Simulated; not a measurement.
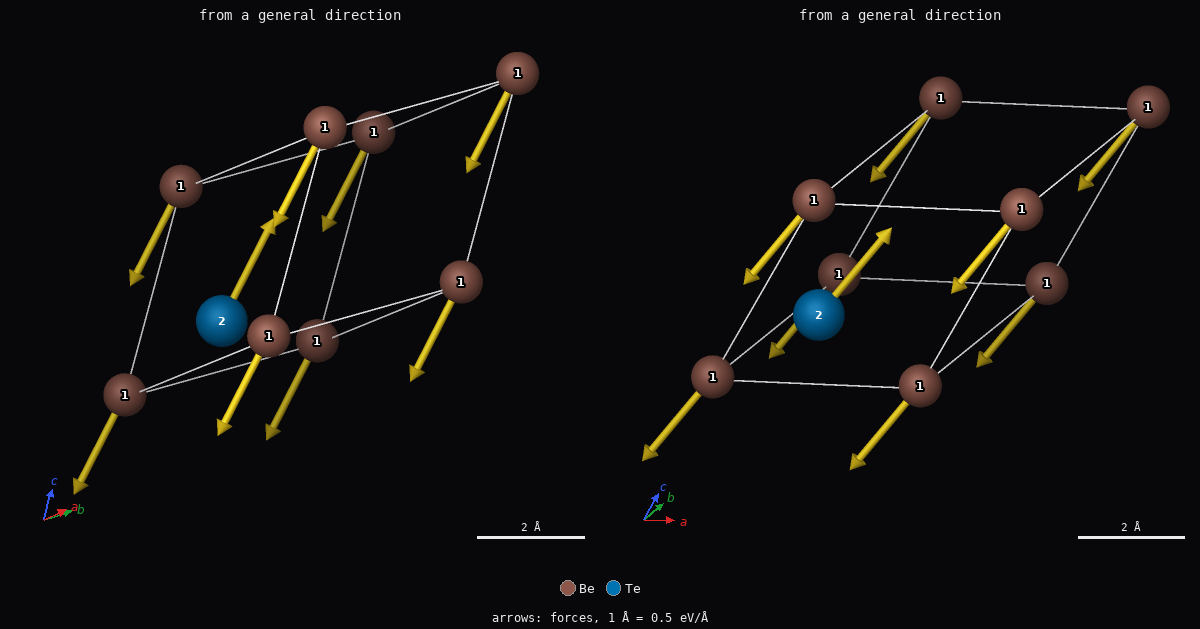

The figure gives a spheres-only picture of the atoms, viewed from two general directions. The edges of the cell (the run's own, in a reduced setting) are marked. The arrows are the computed forces on the atoms.

System: BeTe. Computational set-up: DFT PBE, scalar-relativistic, plane waves, PAW, 420 eV cutoff, k-points about 0.24 Å⁻¹ apart, Gaussian smearing of 0.02 eV, no spin polarisation.

Question: Do the forces show a relaxed structure?

Answer: No. The atoms still feel forces of up to about 0.87 eV/Å, far above a usual threshold of 0.01 to 0.03 eV/Å.

Question: Which atom has the biggest force on it?

Answer: Be1 and Te2, about 0.87 eV/Å.

Provenance: a structure as deposited in the Crystallography Open Database. The cell was then strained or its atoms displaced on purpose. It was run through an electronic-structure code as a DFT input.

Cost: the PBE single point behind this (2 atoms in its input) needed 22 s (wall time) on one thread (processor not recorded). Launch command: `dft run input.yaml --threads 1 --pin off --max-ram 1331MiB --backend cpu --events-out ev --progress --plain --runs-dir out`. The program was a development build.
